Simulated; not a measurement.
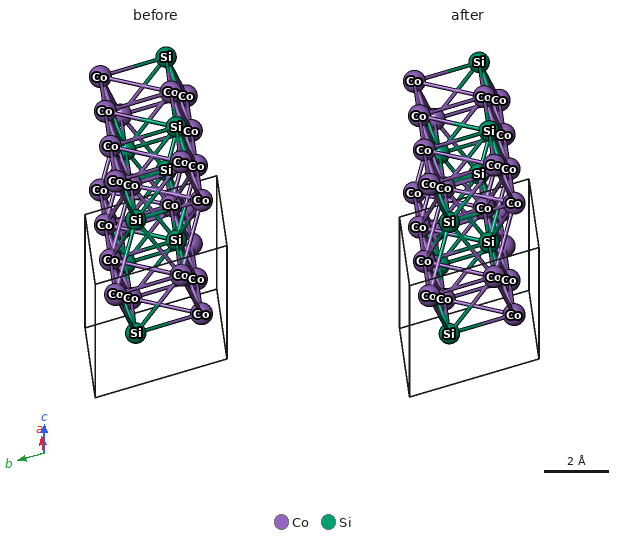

The structure of crystalline Co3Si (set up in P6_3/mmc) before (left) and after (right) a relaxation, at one scale.

The picture is a ball-and-stick view of the cell of the calculation, repeated 2 × 1 × 2 with one cell outlined, seen from a free direction.

All numbers below come from an electronic-structure code, DFT PBEsol, scalar-relativistic, plane waves, PAW.

Input file:
```yaml
crystal:
  lattice:
    - [4.976470242, 0.0, 0.0]
    - [-2.488235121, 4.3097496507, 0.0]
    - [0.0, 0.0, 3.972794]
  atoms:
    - { symbol: Co, position: [0.167472, 0.334944, 0.75], spin: 1.12 }
    - { symbol: Co, position: [0.665056, 0.832528, 0.75], spin: 1.12 }
    - { symbol: Co, position: [0.167472, 0.832528, 0.75], spin: 1.12 }
    - { symbol: Co, position: [0.832528, 0.665056, 0.25], spin: 1.12 }
    - { symbol: Co, position: [0.334944, 0.167472, 0.25], spin: 1.12 }
    - { symbol: Co, position: [0.832528, 0.167472, 0.25], spin: 1.12 }
    - { symbol: Si, position: [0.66666667, 0.33333333, 0.75] }
    - { symbol: Si, position: [0.33333333, 0.66666667, 0.25] }
basis:
  ecutwfc: 420
kpoints:
  mp_grid: { grid: [12, 12, 10] }
hamiltonian:
  xc: pbesol
scf:
  occupations: { method: gaussian, width: 0.1 }
output:
  forces: true
  stress: true
  eigenvalues: true
  populations: true
magnetization:
  spin_polarized: true
relax:
  adjacent_minimum: "off"
  f_tol: 0.005
  max_steps: 80
  cell: { stress_tol: 0.05 }
```

Command:
```bash
dft run input.yaml --threads 2 --pin off --max-ram 5120MiB --backend cpu --events-out ev --progress --plain --runs-dir out
```

What changed between the two?

The run was cut off at its time limit before the program reported convergence, but its last step already meets the force threshold: the largest component is 0.00014 eV/Å against 0.005 eV/Å. The pressure is within 0.01 GPa of its target. Over 7 accepted moves (9 points after the start) the energy falls by 30.1 meV per atom. Largest force component: 0.094 eV/Å at the start, 0.00014 eV/Å at the end. Pressure: −8.09 GPa at the start and 0.00 GPa at the end. The line search rejected the trial step at point 3 of the run, counted from 0. At 1 point the geometry stayed and the basis and grid were re-selected for the new cell (energy shift of 0.4 meV per atom at most each time). The largest moves relative to the cell, 0.009 Å, are those of Co1, Co2, Co3, Co4, Co5 and Co6. Co1 goes along [−1 −2 0]. Si stays in place. Cell: a = b 4.976 → 4.889 Å (−1.8 %), c 3.973 → 3.904 Å (−1.7 %). Volume −5.1 %. Near-neighbour distances that change, for instance: Co1–Co2 2.500 → 2.441 Å, Co1–Co5 2.456 → 2.408 Å, Co1–Si7 2.488 → 2.445 Å, Co1–Si8 2.447 → 2.410 Å. The space group stays P6_3/mmc (No. 194). The program noted that the starting moments weren't kept. Cost: 12 min on 2 threads of Arm Neoverse V1 (shared host), peak memory 1.2 GiB.
